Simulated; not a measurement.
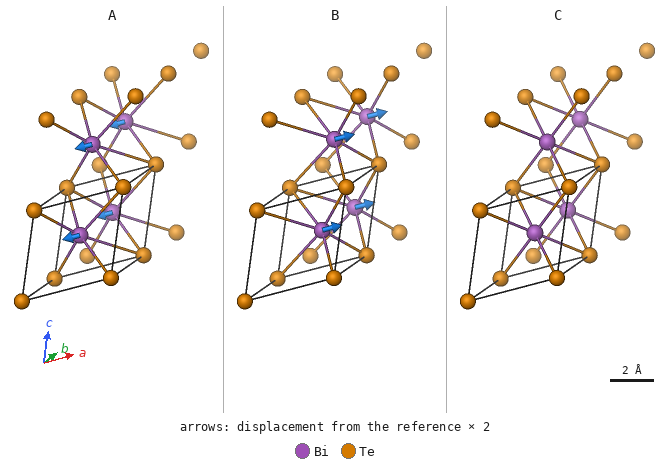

A scan of a crystal of BiTe (R-3m): the whole Bi sublattice is shifted rigidly, towards the nearest copy of atom 1 (Bi) at 4.339 Å, all else fixed. Style: ball-and-stick. Shown: the cell of the calculation, repeated 1 × 2 × 2 with one cell outlined, slightly off an axis. Blue arrows: displacements from the reference.

These are results of DFT PBE, scalar-relativistic, plane waves, PAW, not measurements. Settings: plane-wave cutoff 420 eV; k-point mesh 12 × 12 × 12; occupations gaussian; smearing width 0.15 eV; no spin polarisation. Energies (free energies at the smearing named) are counted from the cell as listed in its source, which wasn't relaxed.

Question: Order these geometries by energy, lowest first.

Answer: Lowest first: C (the displacement 0.00 Å, 0.0 meV/cell), A (the displacement 0.4375 Å, 166.5 meV/cell), B (the displacement −0.50 Å, 221.7 meV/cell). Over the whole scan: the lowest computed point lies at the displacement 0.00 Å (0.0 meV/cell). At the ends of the scan the energy is 221.7 meV/cell (−0.50 Å) and 221.7 meV/cell (0.50 Å). A fit over the points gives a curvature at zero of about 1.7 eV/Å² per cell. The well is symmetric. At the highest point the shortest interatomic distance is 2.94 Å, against 3.25 Å in the reference. The distortion takes the space group from R-3m to Cm.

Time and hardware: 7 of the runs behind this (PBE single point; inputs of 2 atoms) took 11 s to 1.7 min of wall time each (median 69 s), on one thread of AMD EPYC 7R43 (Zen 3) or Intel Xeon at 2.7 GHz. Launch command: `dft run input.yaml --threads 1 --pin off --max-ram 2560MiB --backend cpu --events-out ev --progress --plain --runs-dir out`. The hosts were shared, so the times are rough. The program was a development build.
